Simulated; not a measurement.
## Band-structure calculation of WSe₂ (part 1 of 2)

- system: WSe₂ (P-3m1, 12 atoms in the cell)
- method: DFT r2SCAN, scalar-relativistic, plane waves, PAW, no spin polarisation

The structure derives from a Materials Project entry.

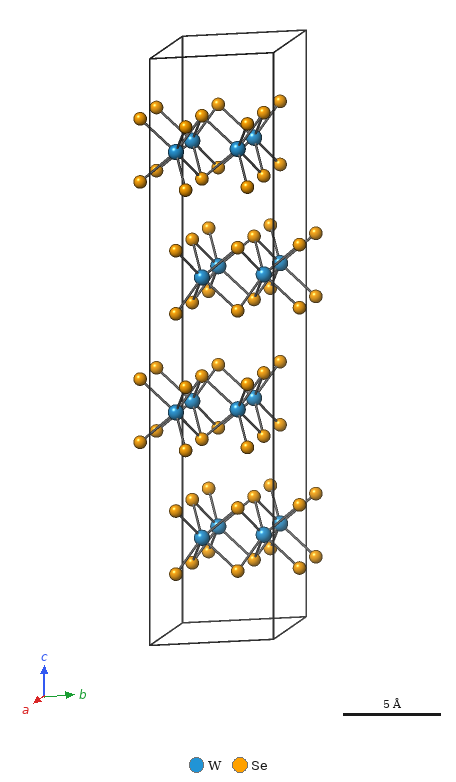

**Figure 1.** The input geometry (ball-and-stick view of the 2 × 2 repeat of the cell, with the vacuum cut short, seen slightly off an axis; bonded neighbours outside the cell are drawn too). An atom can appear more than once, as a periodic image.

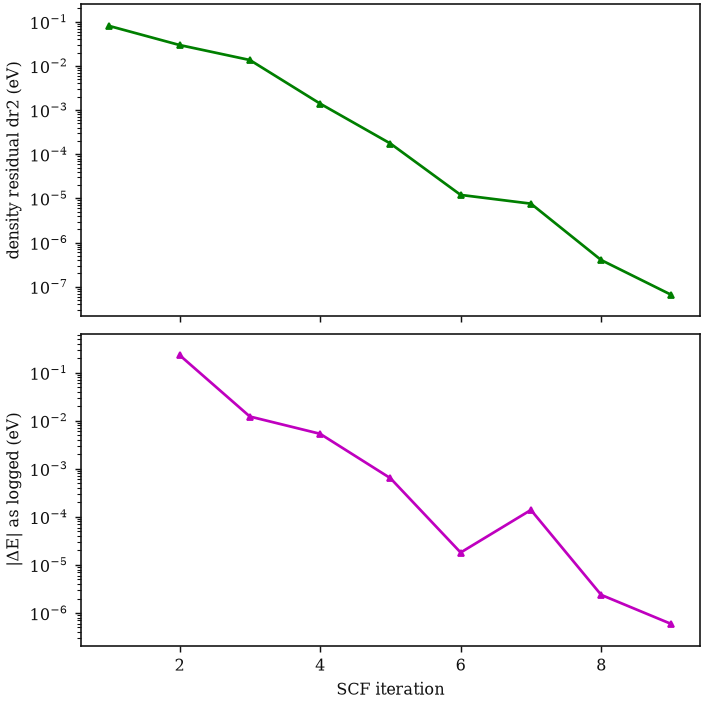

**Figure 2.** Convergence of the self-consistent field: density residual dr2 and size of the energy change against the SCF iteration. The residual falls at every step.

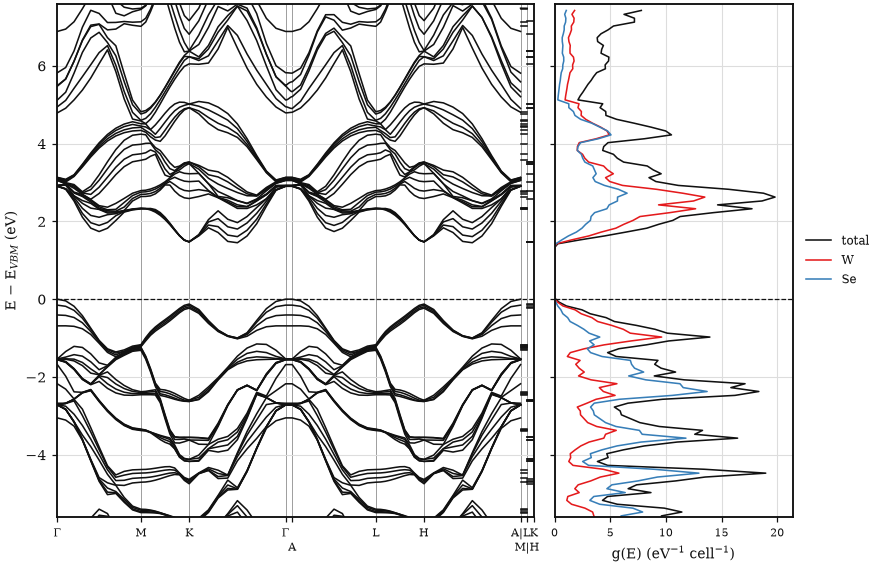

**Figure 3.** Band structure along Γ–M–K–Γ–A–L–H–A|L–M|H–K and density of states (projected on Löwdin-orthogonalised atomic shells), with energies from the valence-band top. There is a gap of 1.45 eV on this path, indirect, from Γ to between K and Γ.

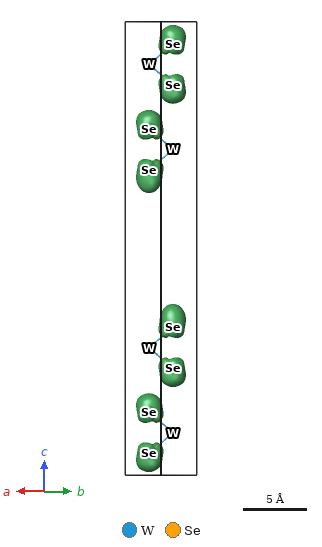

**Figure 4.** Isosurface of the electron localisation function at 0.7 (green), seen along [110]. Core shells and regions of very low density are left out. Sticks mark near contacts. The outline is the cell set on symmetry axes. Along the contacts the grid gives the following. W–Se (2.53 Å): the ELF is about 0.55 at the midpoint. Core electrons are frozen (PAW), so the fields are smoothed inside the atomic spheres.

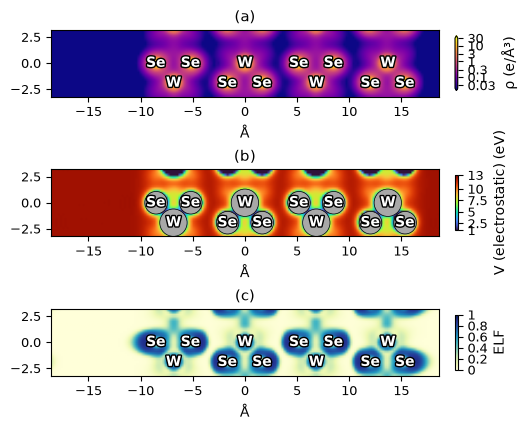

**Figure 5.** (a) valence electron density; (b) electrostatic potential energy of an electron; (c) electron localisation function on the (110) plane of the conventional cell. Grey discs, where drawn, cover atomic cores. The section cuts through W and Se sites. W–Se (2.53 Å): ρ is about 0.56 e/Å³ halfway; the ELF is about 0.55 at the midpoint. The density dies away to nearly zero in the voids. The strong features right at W lie inside the PAW spheres (semicore, d or f shells) and say nothing about bonding. Outside the cores the potential energy rises away from the atoms and is highest about 3.1 Å from the nearest atoms; outside the discs it spans about 11 eV, and its zero is arbitrary.

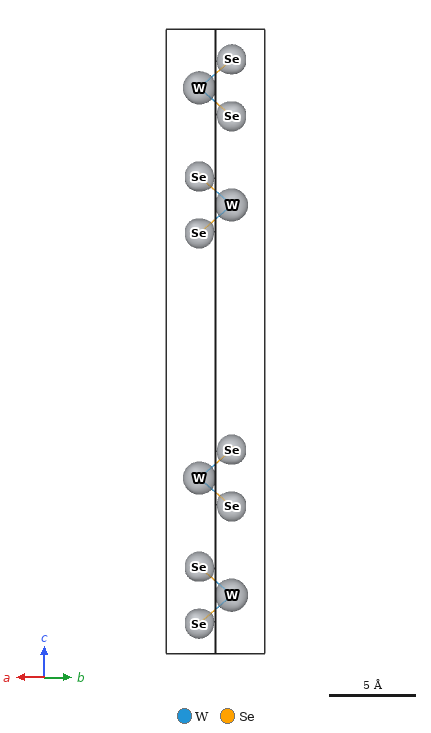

**Figure 6.** Isosurface of the valence electron density at 0.8 e/Å³ (grey), seen along [110]. Sticks mark near contacts. The outline is the cell set on symmetry axes. At this value the density breaks into separate islands; it holds about 70 % of the electrons treated as valence (semicore included). It is pinched off along the W–Se (2.53 Å) contacts. On the grid the lowest density along these lines, outside the cores, is 0.56 e/Å³ (W–Se, 2.53 Å).

The input that produced these results follows, with the program's output.

The input
```yaml
crystal:
  lattice:
    - [3.3145950618, 0.0, 0.0]
    - [-1.6572975309, 2.8705235268, 0.0]
    - [0.0, 0.0, 36.5370028263]
  atoms:
    - { symbol: W, position: [0.6666666667, 0.3333333333, 0.9062748978] }
    - { symbol: W, position: [0.6666666667, 0.3333333333, 0.2812935409] }
    - { symbol: W, position: [0.3333333333, 0.6666666667, 0.7187064591] }
    - { symbol: W, position: [0.3333333333, 0.6666666667, 0.0937251022] }
    - { symbol: Se, position: [0.3333333333, 0.6666666667, 0.9517534678] }
    - { symbol: Se, position: [0.3333333333, 0.6666666667, 0.3267465412] }
    - { symbol: Se, position: [0.6666666667, 0.3333333333, 0.764191854] }
    - { symbol: Se, position: [0.6666666667, 0.3333333333, 0.1392040422] }
    - { symbol: Se, position: [0.3333333333, 0.6666666667, 0.8607959578] }
    - { symbol: Se, position: [0.3333333333, 0.6666666667, 0.235808146] }
    - { symbol: Se, position: [0.6666666667, 0.3333333333, 0.6732534588] }
    - { symbol: Se, position: [0.6666666667, 0.3333333333, 0.0482465322] }
basis:
  ecutwfc: 500
kpoints:
  mp_grid: { grid: [12, 12, 1] }
  band_path:
    path:
      - [[0.0, 0.0, 0.0], [0.5, 0.0, 0.0], [0.33333333, 0.33333333, 0.0], [0.0, 0.0, 0.0], [0.0, 0.0, 0.5], [0.5, 0.0, 0.5], [0.33333333, 0.33333333, 0.5], [0.0, 0.0, 0.5]]
      - [[0.5, 0.0, 0.5], [0.5, 0.0, 0.0]]
      - [[0.33333333, 0.33333333, 0.5], [0.33333333, 0.33333333, 0.0]]
    npoints: 10
hamiltonian:
  xc: r2scan
scf:
  occupations: { method: gaussian, width: 0.02 }
  n_extra_bands: 30
output:
  forces: true
  stress: true
  eigenvalues: true
  populations: true
  dos: { projected: true, de: 0.02, nscf_kmesh: { grid: [18, 18, 2] } }
  bader: false
  write_density: true
  write_potential: true
  elf: true
  volumetric_format: npy
```

Command:
```bash
dft run input.yaml --threads 2 --pin off --max-ram 5120MiB --backend cpu --events-out ev --progress --plain --runs-dir out
```

The program's output
```
scf.n_extra_bands = 30 over 92 filled bands (N_el = 184.0): the run solves 122 bands
Engine: dft, x86_64-unknown-linux-gnu
Pseudopotentials: kind: paw
Pseudopotential: W, paw, valence charge 14, recommended cutoff 500 eV (meta_gga), W.paw
Pseudopotential: Se, paw, valence charge 16, recommended cutoff 500 eV (meta_gga), Se.paw
Functional definition: r2SCAN
  parameter k0 = 0.174
  parameter k1 = 0.065
  parameter a1 = 4.9479
  exchange = r2scan_x(k0 = k0, k1 = k1, a1 = a1)
  correlation = r2scan_c
Crystal: 12 atoms, lattice volume = 347.636 Å³
Basis set: ecut = 500 eV, 8689 PW (Γ), exchange–correlation on 100×100×1080 points (64 copies of the dense FFT grid, shifted against one another)
Bands: 122, of which v1, the nominal top of the filled ones, is band 92 counted from 1 (91 counted from 0)
Symmetry: 12 space group operations
Space group: P-3m1 (ITA 164), of the structure as read, at distance tolerance 7.0e-5 Å
k-points: 19 of 144
Non-local potential: W, projectors of the file, l = 0: 3, l = 1: 2, l = 2: 2, l = 3: 1
Non-local potential: Se, projectors of the file, l = 0: 2, l = 1: 2, l = 2: 3, l = 3: 1
PAW form: soft (Blöchl's): semilocal exchange-correlation on the pseudo side does not see the compensation charge
PAW frozen core: W, regenerated for the run's functional (the file was generated under x = pbe(κ = 0.804, μ = 0.2195149727645171), c = pbe(β = 0.06672455060314922))
PAW frozen core: Se, regenerated for the run's functional (the file was generated under x = pbe(κ = 0.804, μ = 0.2195149727645171), c = pbe(β = 0.06672455060314922))
PAW one-centre angular grid: W, 590 points (default); XC on 160 Gauss nodes
PAW one-centre angular grid: Se, 590 points (default); XC on 160 Gauss nodes
Initial density: superposition of atomic densities (neutral atoms: chi_scale 0, normalization atom), corrected by the library's trained network
Initial wavefunctions: pseudopotential atomic-orbital guess
Functional: x = r2scan, c = r2scan; τ floored in thin density (d = 2e-4 eV/Å³)
```

The r2SCAN single point behind this (12 atoms in its input) needed 9.4 min of wall time on 2 threads of AMD EPYC (Zen 3), with a peak memory of 3.2 GiB. The host was shared, so the time is rough. The program was a development build.
